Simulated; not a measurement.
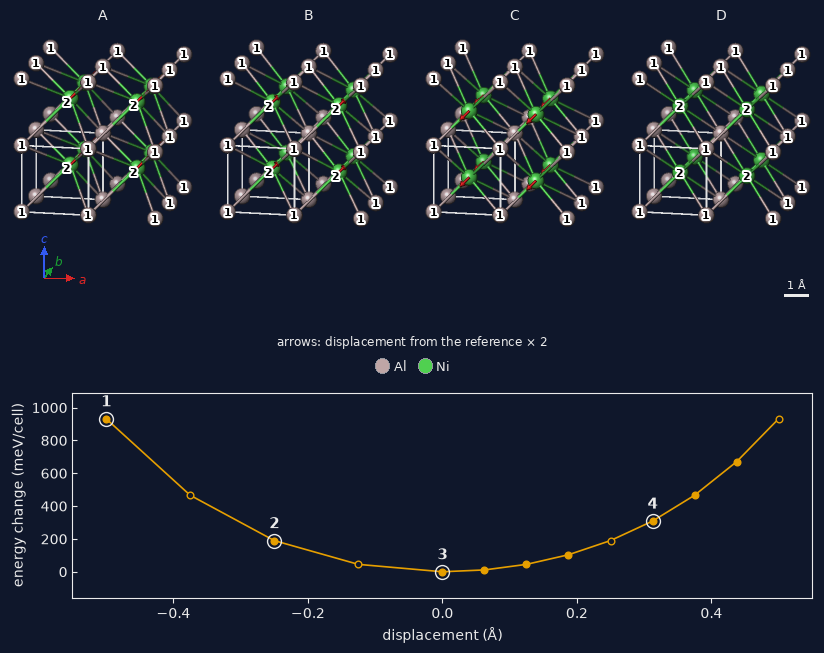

Energy scan for a crystal of AlNi (Pm-3m), in which the whole Ni sublattice is shifted rigidly, towards the nearest copy of atom 1 (Al) at 2.505 Å, all else fixed. The frames are shuffled; the numbered points of the plot belong to them. Hollow markers are points alike by symmetry, not computed again. The picture is a ball-and-stick view of the cell of the calculation, repeated 2 × 2 × 2 with one cell outlined, seen slightly off an axis. Red arrows: displacements from the reference.

The calculation used DFT PBE, scalar-relativistic, plane waves, PAW. Set-up: plane-wave cutoff 420 eV; k-point mesh 20 × 20 × 20; occupations gaussian; smearing width 0.15 eV; no spin polarisation. Energies (free energies at the smearing named) are counted from the relaxed crystal.

Question: Which frame belongs to which numbered point?

Answer: Point 1 is frame A (the displacement −0.50 Å, 932 meV/cell); 2 is frame B (the displacement −0.25 Å, 190 meV/cell); 3 is frame D (the displacement 0.00 Å, 0 meV/cell); 4 is frame C (the displacement 0.3125 Å, 309 meV/cell). Of the computed points the lowest is at the displacement 0.00 Å, 0 meV/cell. The end points stand at 932 meV/cell (−0.50 Å) and 932 meV/cell (0.50 Å). A fit over the points gives a curvature at zero of about 5.8 eV/Å² per cell. The well is symmetric. At the highest point the shortest interatomic distance is 2.00 Å, against 2.50 Å in the reference. The distortion takes the space group from Pm-3m to R3m.

Time and hardware: 9 of the runs behind this (PBE single point; inputs of 2 atoms) took 2.1 to 9.5 s of wall time each (median 6.6 s), on one thread of AMD EPYC 9R45 (Zen 5). Launch command: `dft run input.yaml --threads 1 --pin off --max-ram 2560MiB --backend cpu --events-out ev --progress --plain --runs-dir out`. The hosts were shared, and the program was a development build.
